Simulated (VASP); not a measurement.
Input of the run:

INCAR:
```
ALGO = Normal
EDIFF = 1E-6
ENCUT = 520
ISIF = 2
ISMEAR = 0
LASPH = T
LCHARG = F
LMAXMIX = 4
LMIXTAU = T
LREAL = F
LWAVE = F
METAGGA = R2SCAN
NBANDS = 19
NELM = 100
PREC = Accurate
SIGMA = 0.02
```

KPOINTS:
```
k-points
0
Gamma
  8 8 6
```

POSCAR:
```
ZrSe2
1.0
    3.7980000000      0.0000000000      0.0000000000
   -1.8990000000      3.2891644836      0.0000000000
    0.0000000000      0.0000000000      6.1920000000
Zr Se
1 2
Direct
    0.0000000000      0.0000000000      0.0000000000
    0.6666666667      0.3333333333      0.7500000000
    0.3333333333      0.6666666667      0.2500000000
```

KPOINTS_OPT:
```
path GMKGALHA,LM,KH
20
line-mode
reciprocal
 0.0000000000  0.0000000000  0.0000000000  G
 0.5000000000  0.0000000000  0.0000000000  M

 0.5000000000  0.0000000000  0.0000000000  M
 0.3333333333  0.3333333333  0.0000000000  K

 0.3333333333  0.3333333333  0.0000000000  K
 0.0000000000  0.0000000000  0.0000000000  G

 0.0000000000  0.0000000000  0.0000000000  G
 0.0000000000  0.0000000000  0.5000000000  A

 0.0000000000  0.0000000000  0.5000000000  A
 0.5000000000  0.0000000000  0.5000000000  L

 0.5000000000  0.0000000000  0.5000000000  L
 0.3333333333  0.3333333333  0.5000000000  H

 0.3333333333  0.3333333333  0.5000000000  H
 0.0000000000  0.0000000000  0.5000000000  A

 0.5000000000  0.0000000000  0.5000000000  L
 0.5000000000  0.0000000000  0.0000000000  M

 0.3333333333  0.3333333333  0.0000000000  K
 0.3333333333  0.3333333333  0.5000000000  H
```

System: CdI2-type ZrSe₂, space group P-3m1 (No. 164), 3 atoms in the cell.

VASP; r2SCAN, VASP PAW PBE potentials, release 64 (Zr_sv, Se), no spin polarisation, no spin-orbit coupling, 8×8×6 k mesh, 520 eV cutoff, Gaussian smearing of 0.02 eV.

Predict the main features of the band structure and density of states. The path is Γ–M–K–Γ–A–L–H–A|L–M|K–H.

A semiconductor. The gap along this path is 0.67 eV and indirect, from the valence-band top between K and Γ to the conduction-band bottom at L; the smallest direct gap is 1.35 eV, at Γ. At Γ the top valence band lies only 0.01 eV lower. The top valence band spans 2.2 eV and the lowest conduction band 1.4 eV. The direct gaps are 4.18 eV at H, 1.35 eV at Γ and 3.83 eV at K. Within the window shown, the tallest peak of the filled states lies 2.6 eV under the valence-band top, at about 5 states per eV and cell.

The PAW data sets were made with another functional. Spin-orbit coupling is left out, which matters for Se. LDA, GGA and most meta-GGA functionals understate gaps.

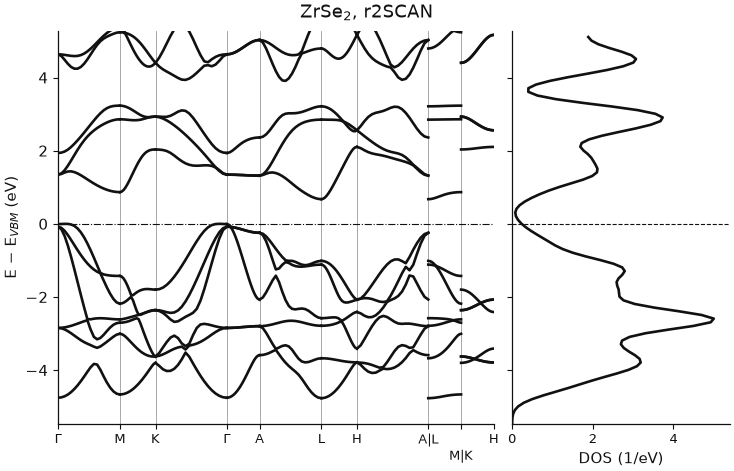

Band structure and density of states. Energies are counted from the top of the valence band. The DOS curve is built from the levels of the k mesh with Gaussians 0.55 eV wide, which also blur the band edges; ripples of that width can come from the mesh.

Cost: the r2SCAN band structure behind this (3 atoms in its input) took 13 min on one MPI rank of Intel Xeon Platinum 8259CL (Skylake/Cascade Lake). Command: `mpirun -np 1 vasp_std > vasp.out`. The host was shared with other jobs, which can slow a run.
